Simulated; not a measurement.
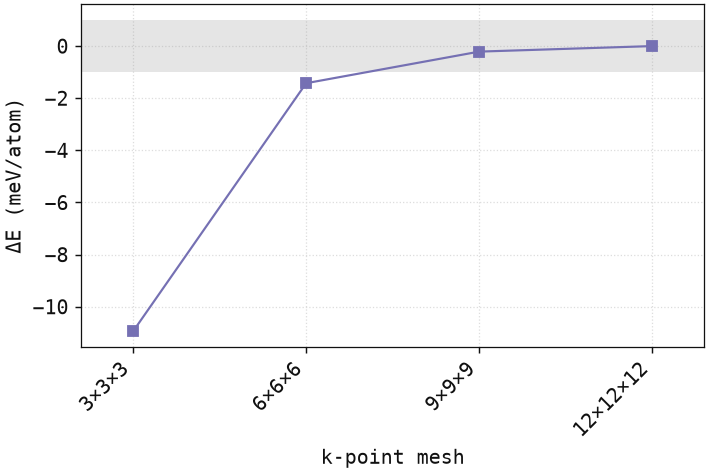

One cell, run at 4 values of the k-point mesh.
System: TlSbTe$_{2}$ (R-3m, 4 atoms in the cell).
Method: DFT PBE, scalar-relativistic, plane waves, PAW; cutoff 420 eV, Gaussian smearing of 0.1 eV.
ΔE is the free energy less its value at the densest setting, 12×12×12.
Dashed lines or grey bands mark the tolerance: 1 meV/atom.
The atoms sit off their equilibrium sites.

> What is enough for the free energy to 1 meV/atom?

The free energy is within 1 meV/atom of the densest setting's value from 9×9×9 on. It is off by −11 meV/atom at 3×3×3 and −1.4 meV/atom at 6×6×6.

Run times: 4 timed runs behind this (PBE single point; inputs of 4 atoms) took 1.4 to 32 s of wall time each, on 2 threads (processor not recorded). The program was a development build.
